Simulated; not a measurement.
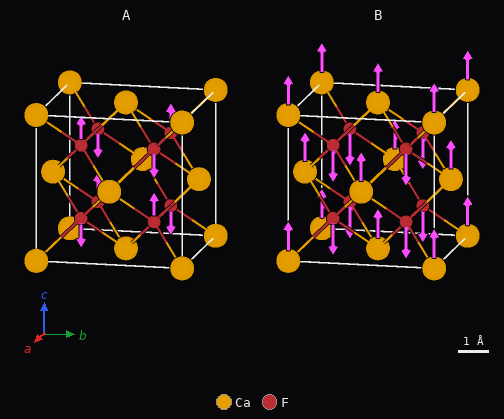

Modes of solid CaF$_{2}$ relaxed at 16 GPa, space group Fm-3m (No. 225), at the zone centre (one member of each degenerate set). Displacements are drawn as pink arrows; their common scale and sign are arbitrary. The picture is a ball-and-stick view of the conventional cell (4 times the calculation's cell), seen slightly off an axis. Lengths and directions refer to the drawn axes.

All numbers below come from DFT LDA, scalar-relativistic, plane waves, PAW.

Frequencies are those without the non-analytic (LO–TO) term.

Which are infrared-active and which Raman-active?

A is T₂g, Raman-active by symmetry (410 cm⁻¹). B is T₁u, infrared-active by symmetry (366 cm⁻¹). The crystal has a centre of inversion, so no mode is both.

Run time: the LDA phonon run behind this needed 27 s of wall time on one thread of Intel Xeon Platinum 8259CL (Skylake/Cascade Lake), with a peak memory of 0.53 GiB. The host was shared, so the time is rough. The program was a development build.
